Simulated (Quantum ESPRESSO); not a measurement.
## Electronic-structure run of CsPbBr$_{3}$

The run: band-structure run of CsPbBr$_{3}$ (5 atoms in the cell). Method and program: Kohn-Sham DFT of a periodic cell, PBE, SSSP 1.3 efficiency PBE, no spin polarisation (Quantum ESPRESSO 7.5).

The structure derives from an entry of the Crystallography Open Database.

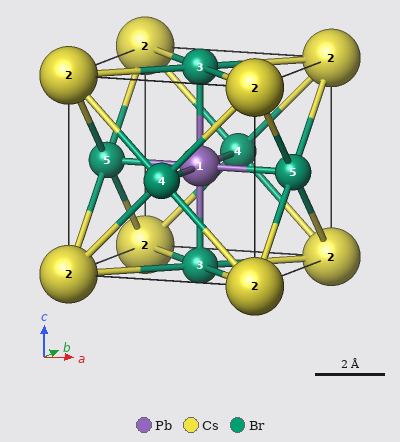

**Figure 1.** The structure as given in the input (ball-and-stick view of the cell of the calculation, seen slightly off an axis; atoms are numbered from 1 in the order of the input). An atom can appear more than once, as a periodic image.

Input file
```
&CONTROL
  calculation = 'scf'
  prefix = 'pwscf'
  outdir = './tmp'
  pseudo_dir = './pseudo'
  tprnfor = .true.
  tstress = .true.
  disk_io = 'low'
/
&SYSTEM
  ibrav = 0
  nat = 5
  ntyp = 3
  ecutwfc = 55
  ecutrho = 440
  nbnd = 31
  occupations = 'smearing'
  smearing = 'fd'
  degauss = 0.00367493
/
&ELECTRONS
  conv_thr = 1d-09
  electron_maxstep = 120
  mixing_beta = 0.5
/
ATOMIC_SPECIES
Pb   207.2000 Pb.pbe-dn-kjpaw_psl.0.2.2.UPF
Cs   132.9055 Cs_pbe_v1.uspp.F.UPF
Br    79.9040 br_pbe_v1.4.uspp.F.UPF
CELL_PARAMETERS angstrom
   5.8700000000    0.0000000000    0.0000000000
   0.0000000000    5.8700000000    0.0000000000
   0.0000000000    0.0000000000    5.8700000000
ATOMIC_POSITIONS crystal
Pb     0.5000000000    0.5000000000    0.5000000000
Cs     0.0000000000    0.0000000000    0.0000000000
Br     0.5000000000    0.5000000000    0.0000000000
Br     0.5000000000    0.0000000000    0.5000000000
Br     0.0000000000    0.5000000000    0.5000000000
K_POINTS automatic
5 5 5 0 0 0
```

File bands.in
```
&CONTROL
  calculation = 'bands'
  prefix = 'pwscf'
  outdir = './tmp'
  pseudo_dir = './pseudo'
  disk_io = 'low'
  verbosity = 'high'
/
&SYSTEM
  ibrav = 0
  nat = 5
  ntyp = 3
  ecutwfc = 55
  ecutrho = 440
  nbnd = 31
  occupations = 'smearing'
  smearing = 'fd'
  degauss = 0.00367493
/
&ELECTRONS
  conv_thr = 1d-08
  electron_maxstep = 120
  mixing_beta = 0.5
  diago_full_acc = .true.
  startingwfc = 'random'
/
ATOMIC_SPECIES
Pb   207.2000 Pb.pbe-dn-kjpaw_psl.0.2.2.UPF
Cs   132.9055 Cs_pbe_v1.uspp.F.UPF
Br    79.9040 br_pbe_v1.4.uspp.F.UPF
CELL_PARAMETERS angstrom
   5.8700000000    0.0000000000    0.0000000000
   0.0000000000    5.8700000000    0.0000000000
   0.0000000000    0.0000000000    5.8700000000
ATOMIC_POSITIONS crystal
Pb     0.5000000000    0.5000000000    0.5000000000
Cs     0.0000000000    0.0000000000    0.0000000000
Br     0.5000000000    0.5000000000    0.0000000000
Br     0.5000000000    0.0000000000    0.5000000000
Br     0.0000000000    0.5000000000    0.5000000000
K_POINTS crystal
60
 0.0000000000  0.0000000000  0.0000000000 1
 0.0000000000  0.0714285714  0.0000000000 1
 0.0000000000  0.1428571429  0.0000000000 1
 0.0000000000  0.2142857143  0.0000000000 1
 0.0000000000  0.2857142857  0.0000000000 1
 0.0000000000  0.3571428571  0.0000000000 1
 0.0000000000  0.4285714286  0.0000000000 1
 0.0000000000  0.5000000000  0.0000000000 1
 0.0714285714  0.5000000000  0.0000000000 1
 0.1428571429  0.5000000000  0.0000000000 1
 0.2142857143  0.5000000000  0.0000000000 1
 0.2857142857  0.5000000000  0.0000000000 1
 0.3571428571  0.5000000000  0.0000000000 1
 0.4285714286  0.5000000000  0.0000000000 1
 0.5000000000  0.5000000000  0.0000000000 1
 0.4545454545  0.4545454545  0.0000000000 1
 0.4090909091  0.4090909091  0.0000000000 1
 0.3636363636  0.3636363636  0.0000000000 1
 0.3181818182  0.3181818182  0.0000000000 1
 0.2727272727  0.2727272727  0.0000000000 1
 0.2272727273  0.2272727273  0.0000000000 1
 0.1818181818  0.1818181818  0.0000000000 1
 0.1363636364  0.1363636364  0.0000000000 1
 0.0909090909  0.0909090909  0.0000000000 1
 0.0454545455  0.0454545455  0.0000000000 1
 0.0000000000  0.0000000000  0.0000000000 1
 0.0357142857  0.0357142857  0.0357142857 1
 0.0714285714  0.0714285714  0.0714285714 1
 0.1071428571  0.1071428571  0.1071428571 1
 0.1428571429  0.1428571429  0.1428571429 1
 0.1785714286  0.1785714286  0.1785714286 1
 0.2142857143  0.2142857143  0.2142857143 1
 0.2500000000  0.2500000000  0.2500000000 1
 0.2857142857  0.2857142857  0.2857142857 1
 0.3214285714  0.3214285714  0.3214285714 1
 0.3571428571  0.3571428571  0.3571428571 1
 0.3928571429  0.3928571429  0.3928571429 1
 0.4285714286  0.4285714286  0.4285714286 1
 0.4642857143  0.4642857143  0.4642857143 1
 0.5000000000  0.5000000000  0.5000000000 1
 0.4545454545  0.5000000000  0.4545454545 1
 0.4090909091  0.5000000000  0.4090909091 1
 0.3636363636  0.5000000000  0.3636363636 1
 0.3181818182  0.5000000000  0.3181818182 1
 0.2727272727  0.5000000000  0.2727272727 1
 0.2272727273  0.5000000000  0.2272727273 1
 0.1818181818  0.5000000000  0.1818181818 1
 0.1363636364  0.5000000000  0.1363636364 1
 0.0909090909  0.5000000000  0.0909090909 1
 0.0454545455  0.5000000000  0.0454545455 1
 0.0000000000  0.5000000000  0.0000000000 1
 0.5000000000  0.5000000000  0.0000000000 1
 0.5000000000  0.5000000000  0.0625000000 1
 0.5000000000  0.5000000000  0.1250000000 1
 0.5000000000  0.5000000000  0.1875000000 1
 0.5000000000  0.5000000000  0.2500000000 1
 0.5000000000  0.5000000000  0.3125000000 1
 0.5000000000  0.5000000000  0.3750000000 1
 0.5000000000  0.5000000000  0.4375000000 1
 0.5000000000  0.5000000000  0.5000000000 1
```

Machine: 2 threads of Intel Xeon (Sapphire Rapids), 16 GiB of memory available, shared host.

Run as:
```bash
OMP_NUM_THREADS=1 mpirun -n 2 pw.x -nk 2 -in pw.in > pw.out
OMP_NUM_THREADS=1 mpirun -n 2 pw.x -nk 2 -in bands.in > bands.out
```

What the program printed
```
This program is part of the open-source Quantum ESPRESSO suite
     for quantum simulation of materials; please cite
         "P. Giannozzi et al., J. Phys.:Condens. Matter 21 395502 (2009);
         "P. Giannozzi et al., J. Phys.:Condens. Matter 29 465901 (2017);
         "P. Giannozzi et al., J. Chem. Phys. 152 154105 (2020);
          URL
     in publications or presentations arising from this work. More details at

     file Pb.pbe-dn-kjpaw_psl.0.2.2.UPF: wavefunction(s)  6S renormalized
     Message from routine setup:
     using ibrav=0 with symmetry is DISCOURAGED, use correct ibrav instead

     K-points division:     npool     =       2
     Subspace diagonalization in iterative solution of the eigenvalue problem:
     a serial algorithm will be used

     G-vector sticks info
     --------------------
     sticks:   dense  smooth     PW     G-vecs:    dense   smooth      PW
     Sum        4309    2161    593               212911    75037   11067

     Using Slab Decomposition

     bravais-lattice index     =            0
     lattice parameter (alat)  =      11.0927  a.u.
     unit-cell volume          =    1364.9317 (a.u.)^3
     number of atoms/cell      =            5
     number of atomic types    =            3
     number of electrons       =        44.00
     number of Kohn-Sham states=           31
     kinetic-energy cutoff     =      55.0000  Ry
     charge density cutoff     =     440.0000  Ry
     scf convergence threshold =      1.0E-09
     mixing beta               =       0.5000
     number of iterations used =            8  plain     mixing
     Exchange-correlation=  SLA  PW   PBX  PBC
                           (   1   4   3   4   0   0   0)

     celldm(1)=  11.092692  celldm(2)=   0.000000  celldm(3)=   0.000000
     celldm(4)=   0.000000  celldm(5)=   0.000000  celldm(6)=   0.000000

     crystal axes: (cart. coord. in units of alat)
               a(1) = (   1.000000   0.000000   0.000000 )
               a(2) = (   0.000000   1.000000   0.000000 )
               a(3) = (   0.000000   0.000000   1.000000 )

     reciprocal axes: (cart. coord. in units 2 pi/alat)
               b(1) = (  1.000000  0.000000  0.000000 )
               b(2) = (  0.000000  1.000000  0.000000 )
               b(3) = (  0.000000  0.000000  1.000000 )

     PseudoPot. # 1 for Pb read from file:
     Pb.pbe-dn-kjpaw_psl.0.2.2.UPF
     Pseudo is Projector augmented-wave + core cor, Zval = 14.0
     Generated using "atomic" code by A. Dal Corso  v.5.0.99 svn rev. 10869
     Shape of augmentation charge: PSQ
     Using radial grid of 1281 points,  6 beta functions with:
                l(1) =   0
                l(2) =   0
                l(3) =   1
                l(4) =   1
                l(5) =   2
                l(6) =   2
     Q(r) pseudized with 0 coefficients

     PseudoPot. # 2 for Cs read from file:
     Cs_pbe_v1.uspp.F.UPF
     Pseudo is Ultrasoft + core correction, Zval =  9.0
     Generated by new atomic code, or converted to UPF format
     Using radial grid of  905 points,  6 beta functions with:
                l(1) =   0
                l(2) =   0
                l(3) =   1
                l(4) =   1
                l(5) =   2
                l(6) =   2
     Q(r) pseudized with  6 coefficients,  rinner =    1.500   1.500   1.500
                                                       1.500   1.500

     PseudoPot. # 3 for Br read from file:
     br_pbe_v1.4.uspp.F.UPF
     Pseudo is Ultrasoft + core correction, Zval =  7.0
     Generated by new atomic code, or converted to UPF format
     Using radial grid of  879 points,  6 beta functions with:
                l(1) =   0
                l(2) =   0
                l(3) =   1
                l(4) =   1
                l(5) =   2
                l(6) =   2
     Q(r) pseudized with  8 coefficients,  rinner =    1.100   1.100   1.100
                                                       1.100   1.100

     atomic species   valence    mass     pseudopotential
     Pb               14.00   207.20000     Pb( 1.00)
     Cs                9.00   132.90550     Cs( 1.00)
     Br                7.00    79.90400     Br( 1.00)

     48 Sym. Ops., with inversion, found

   Cartesian axes

     site n.     atom                  positions (alat units)
         1        Pb     tau(   1) = (   0.5000000   0.5000000   0.5000000  )
         2        Cs     tau(   2) = (   0.0000000   0.0000000   0.0000000  )
         3        Br     tau(   3) = (   0.5000000   0.5000000   0.0000000  )
         4        Br     tau(   4) = (   0.5000000   0.0000000   0.5000000  )
         5        Br     tau(   5) = (   0.0000000   0.5000000   0.5000000  )

     number of k points=    10  Fermi-Dirac smearing, width (Ry)=  0.0037
                       cart. coord. in units 2pi/alat
        k(    1) = (   0.0000000   0.0000000   0.0000000), wk =   0.0160000
        k(    2) = (   0.0000000   0.0000000   0.2000000), wk =   0.0960000
        k(    3) = (   0.0000000   0.0000000   0.4000000), wk =   0.0960000
        k(    4) = (   0.0000000   0.2000000   0.2000000), wk =   0.1920000
        k(    5) = (   0.0000000   0.2000000   0.4000000), wk =   0.3840000
        k(    6) = (   0.0000000   0.4000000   0.4000000), wk =   0.1920000
        k(    7) = (   0.2000000   0.2000000   0.2000000), wk =   0.1280000
        k(    8) = (   0.2000000   0.2000000   0.4000000), wk =   0.3840000
        k(    9) = (   0.2000000   0.4000000   0.4000000), wk =   0.3840000
        k(   10) = (   0.4000000   0.4000000   0.4000000), wk =   0.1280000

     Dense  grid:   212911 G-vectors     FFT dimensions: (  75,  75,  75)

     Smooth grid:    75037 G-vectors     FFT dimensions: (  54,  54,  54)

     Initial potential from superposition of free atoms

     starting charge      43.9582, renormalised to      44.0000
     Starting wfcs are   34 randomized atomic wfcs
     Checking if some PAW data can be deallocated...

     Self-consistent Calculation

     iteration #  1     ecut=    55.00 Ry     beta= 0.50
     Davidson diagonalization with overlap
     ethr =  1.00E-02,  avg # of iterations =  3.4

     Threshold (ethr) on eigenvalues was too large:
     Diagonalizing with lowered threshold

     Davidson diagonalization with overlap
     ethr =  3.28E-04,  avg # of iterations =  4.2

     total energy              =   -1074.59988801 Ry
     estimated scf accuracy    <       0.13616845 Ry

     iteration #  2     ecut=    55.00 Ry     beta= 0.50
     Davidson diagonalization with overlap
     ethr =  3.09E-04,  avg # of iterations =  2.7

     total energy              =   -1074.63506390 Ry
     estimated scf accuracy    <       0.00584545 Ry

     iteration #  3     ecut=    55.00 Ry     beta= 0.50
     Davidson diagonalization with overlap
     ethr =  1.33E-05,  avg # of iterations =  6.5

     total energy              =   -1074.63980869 Ry
     estimated scf accuracy    <       0.00170274 Ry

     iteration #  4     ecut=    55.00 Ry     beta= 0.50
     Davidson diagonalization with overlap
     ethr =  3.87E-06,  avg # of iterations =  4.0

     total energy              =   -1074.64003454 Ry
     estimated scf accuracy    <       0.00009462 Ry

     iteration #  5     ecut=    55.00 Ry     beta= 0.50
     Davidson diagonalization with overlap
     ethr =  2.15E-07,  avg # of iterations =  4.8

     total energy              =   -1074.64007315 Ry
     estimated scf accuracy    <       0.00002951 Ry

     iteration #  6     ecut=    55.00 Ry     beta= 0.50
     Davidson diagonalization with overlap
     ethr =  6.71E-08,  avg # of iterations =  2.2

     total energy              =   -1074.64007372 Ry
     estimated scf accuracy    <       0.00000912 Ry

     iteration #  7     ecut=    55.00 Ry     beta= 0.50
     Davidson diagonalization with overlap
     ethr =  2.07E-08,  avg # of iterations =  4.9

     total energy              =   -1074.64007680 Ry
     estimated scf accuracy    <       0.00000448 Ry

     iteration #  8     ecut=    55.00 Ry     beta= 0.50
     Davidson diagonalization with overlap
     ethr =  1.02E-08,  avg # of iterations =  2.1

     total energy              =   -1074.64007701 Ry
     estimated scf accuracy    <       0.00000039 Ry

     iteration #  9     ecut=    55.00 Ry     beta= 0.50
     Davidson diagonalization with overlap
     ethr =  8.87E-10,  avg # of iterations =  5.0

     total energy              =   -1074.64007731 Ry
     estimated scf accuracy    <       0.00000051 Ry

     iteration # 10     ecut=    55.00 Ry     beta= 0.50
     Davidson diagonalization with overlap
     ethr =  8.87E-10,  avg # of iterations =  1.4

     total energy              =   -1074.64007726 Ry
     estimated scf accuracy    <       0.00000019 Ry

     iteration # 11     ecut=    55.00 Ry     beta= 0.50
     Davidson diagonalization with overlap
     ethr =  4.28E-10,  avg # of iterations =  4.1

     total energy              =   -1074.64007729 Ry
     estimated scf accuracy    <          4.4E-09 Ry

     iteration # 12     ecut=    55.00 Ry     beta= 0.50
     Davidson diagonalization with overlap
     ethr =  9.96E-12,  avg # of iterations =  5.0

     total energy              =   -1074.64007729 Ry
     estimated scf accuracy    <          4.3E-09 Ry

     iteration # 13     ecut=    55.00 Ry     beta= 0.50
     Davidson diagonalization with overlap
     ethr =  9.75E-12,  avg # of iterations =  3.4

     End of self-consistent calculation

          k = 0.0000 0.0000 0.0000 (  9435 PWs)   bands (ev):

   -17.6147 -13.0110 -13.0110 -12.8484 -12.8484 -12.8484 -10.9612 -10.2385
   -10.2385  -4.4090  -4.4090  -4.4090  -3.1084  -0.4806  -0.4806  -0.4806
     1.6966   1.6966   1.6966   1.8168   1.8168   1.8168   6.8752   7.9653
     7.9653   8.7211   8.7211   8.7211   9.8960   9.8960   9.8960

          k = 0.0000 0.0000 0.2000 (  9410 PWs)   bands (ev):

   -17.6144 -13.0110 -12.9890 -12.8488 -12.8488 -12.8484 -10.9169 -10.3229
   -10.2379  -4.4048  -4.4047  -4.4047  -3.4440  -0.4495  -0.4495   0.1974
     1.6507   1.6518   1.6518   1.7739   1.7739   1.8106   7.2588   8.1986
     8.2622   8.7032   8.8512   8.9416   8.9416   9.8343   9.8343

          k = 0.0000 0.0000 0.4000 (  9386 PWs)   bands (ev):

   -17.6138 -13.0109 -12.9527 -12.8493 -12.8493 -12.8484 -10.7921 -10.5139
   -10.2369  -4.3984  -4.3976  -4.3976  -3.8193  -0.3962  -0.3962   0.9804
     1.5662   1.5662   1.5796   1.7169   1.7169   2.2270   6.8084   8.1283
     8.7679   8.8590   9.1766   9.1847   9.1847  10.1742  10.1742

          k = 0.0000 0.2000 0.2000 (  9395 PWs)   bands (ev):

   -17.6140 -13.0002 -12.9773 -12.8491 -12.8487 -12.8487 -10.8762 -10.3550
   -10.2831  -4.4116  -4.4007  -4.3977  -3.7399  -0.4134   0.0263   0.3848
     1.4378   1.6161   1.7144   1.7171   1.8100   1.8836   7.5512   8.3308
     8.3401   8.5747   8.6316   8.9490   9.1181   9.5720   9.7173

          k = 0.0000 0.2000 0.4000 (  9405 PWs)   bands (ev):

   -17.6134 -12.9966 -12.9437 -12.8497 -12.8493 -12.8487 -10.7595 -10.5164
   -10.2989  -4.4089  -4.4002  -4.3942  -4.0896  -0.3506   0.2152   0.9293
     1.3743   1.5397   1.6413   1.6967   1.8834   2.3210   6.6418   8.1212
     8.4536   8.8973   8.9985   9.0853   9.4238   9.9080  10.0361

          k = 0.0000 0.4000 0.4000 (  9406 PWs)   bands (ev):

   -17.6129 -12.9833 -12.9181 -12.8502 -12.8493 -12.8493 -10.6640 -10.5412
   -10.4234  -4.4243  -4.4177  -4.4115  -4.3888  -0.2696   0.8296   1.1111
     1.3549   1.4945   1.5157   1.6518   2.1073   2.7859   6.3527   6.4298
     8.8157   8.9020   9.2864   9.5458   9.7337   9.8438   9.9200

          k = 0.2000 0.2000 0.2000 (  9390 PWs)   bands (ev):

   -17.6137 -12.9773 -12.9773 -12.8491 -12.8491 -12.8491 -10.8394 -10.3540
   -10.3540  -4.4119  -4.4119  -4.3904  -4.0101   0.0657   0.0657   0.5308
     1.4117   1.4117   1.7163   1.8530   1.8726   1.8726   7.6894   8.1266
     8.1266   8.4828   8.7249   8.7249   9.5394   9.5394   9.7459

          k = 0.2000 0.2000 0.4000 (  9384 PWs)   bands (ev):

   -17.6131 -12.9773 -12.9393 -12.8496 -12.8496 -12.8491 -10.7326 -10.5178
   -10.3525  -4.4142  -4.4125  -4.3952  -4.3422   0.1369   0.3667   0.9207
     1.2292   1.4239   1.7704   1.8442   1.9301   2.3764   6.4718   7.9107
     7.9265   8.5617   9.0832   9.1758   9.7699   9.8920  10.0873

          k = 0.2000 0.4000 0.4000 (  9407 PWs)   bands (ev):

   -17.6127 -12.9589 -12.9181 -12.8502 -12.8496 -12.8496 -10.6519 -10.5398
   -10.4585  -4.6643  -4.4250  -4.4222  -4.4036   0.3213   0.8804   1.0784
     1.1587   1.3724   1.8203   1.8769   2.1108   2.8381   6.1724   6.2567
     7.6729   8.8005   9.3310   9.3374   9.5766   9.7845  10.2299

          k = 0.4000 0.4000 0.4000 (  9414 PWs)   bands (ev):

   -17.6122 -12.9181 -12.9181 -12.8502 -12.8502 -12.8502 -10.6121 -10.5375
   -10.5375  -4.9804  -4.4368  -4.4368  -4.4284   0.9557   1.0202   1.0202
     1.3222   1.3222   2.0926   2.0926   2.1316   3.2324   5.8859   5.8859
     6.0609   8.5342   9.1731   9.1731   9.1859  10.1317  10.1317

     the Fermi energy is     4.4201 ev

!    total energy              =   -1074.64007729 Ry
     estimated scf accuracy    <          7.5E-11 Ry
     smearing contrib. (-TS)   =      -0.00000000 Ry
     internal energy E=F+TS    =   -1074.64007729 Ry

     The total energy is F=E-TS. E is the sum of the following terms:
     one-electron contribution =     -94.55322897 Ry
     hartree contribution      =      68.49829584 Ry
     xc contribution           =    -153.09864044 Ry
     ewald contribution        =    -167.04372586 Ry
     one-center paw contrib.   =    -728.44277785 Ry

     convergence has been achieved in  13 iterations

     Forces acting on atoms (cartesian axes, Ry/au):

     atom    1 type  1   force =     0.00000000    0.00000000    0.00000000
     atom    2 type  2   force =     0.00000000    0.00000000    0.00000000
     atom    3 type  3   force =     0.00000000    0.00000000    0.00000000
     atom    4 type  3   force =     0.00000000    0.00000000    0.00000000
     atom    5 type  3   force =     0.00000000    0.00000000    0.00000000

     Total force =     0.000000     Total SCF correction =     0.000000

     Computing stress (Cartesian axis) and pressure

          total   stress  (Ry/bohr**3)                   (kbar)     P=       13.96
   0.00009490   0.00000000   0.00000000           13.96        0.00        0.00
   0.00000000   0.00009490   0.00000000            0.00       13.96        0.00
   0.00000000   0.00000000   0.00009490            0.00        0.00       13.96

=------------------------------------------------------------------------------=
   JOB DONE.
=------------------------------------------------------------------------------=
```

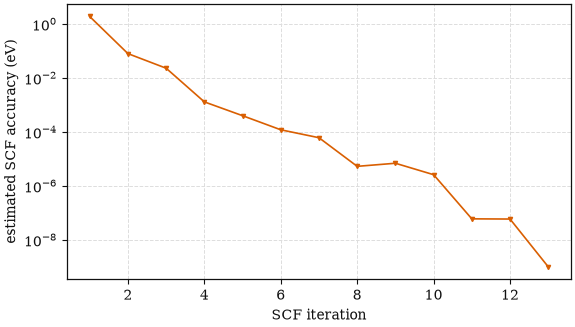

**Figure 2.** Convergence of the self-consistent field: estimated SCF accuracy against the iteration. The field takes 13 iterations in all.

Key numbers

- outcome: converged
- space group (tolerance 0.01 Å): Pm-3m (221)
- electrons treated: 44
- free energy: −14621.2231 eV
- Fermi energy: 4.420 eV
- gap on the k-point mesh: 2.65 eV
- gap on the band path: 1.54 eV
- pressure: 1.40 GPa
- largest force (length of the vector): under 0.001 eV/Å
- wall time: 6 min (CPU time 12 min)
- peak memory: 1 GiB

Remarks

Further notes kept with the run: eigenvalues not converged. Spin–orbit coupling is left out, which matters for Pb.
